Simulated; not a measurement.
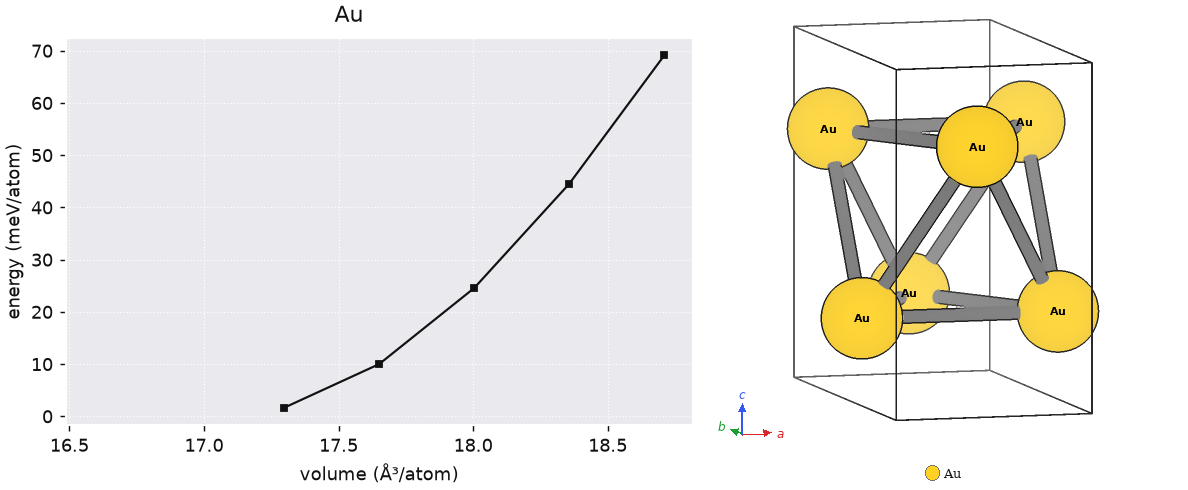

The picture above shows the energy against volume for Au, space group Cmcm (No. 63). The conventional cell is drawn beside the plot.

Starting cell:
```
Au
1.0
     1.41131   -2.55593    0.00000
     1.41131    2.55593    0.00000
     0.00000    0.00000    4.89317
Au
2
Direct
  0.33467 0.66533 0.25000
  0.66533 0.33467 0.75000
```

How it was computed, with an electronic-structure code: all-electron LAPW DFT, no spin polarisation; energies at scaled volumes of the given cell, shape and fractions fixed, counted from the fit's minimum, third-order Birch-Murnaghan fit. Level: PBEsol.

```csv
setting,value
k mesh,11×11×6
occupations,Fermi–Dirac
smearing width,0.05 eV
potentials,"all electron LAPW, scalar relativistic"
program settings,basis error eV/atom 0.001
```

The points at volume 16.59 Å³/atom and 16.94 Å³/atom are left out of the plot. What values does the calculation give there?

```
volume (Å³/atom)  energy (meV/atom)
           16.59               7.53
           16.94               0.46
```

Limits of the calculation: spin-orbit coupling left out, heavy elements; the atomic fractions, and in a volume scan the shape, are frozen while scaling, which makes layered, chain and framework solids too stiff.

Time and hardware: a run of the PBEsol equation of state behind this (2 atoms in its input) needed 12 min of wall time on one thread of Intel Xeon at 2.5 GHz (Skylake/Cascade Lake). The host was shared, so the time is rough. The program was a development build.
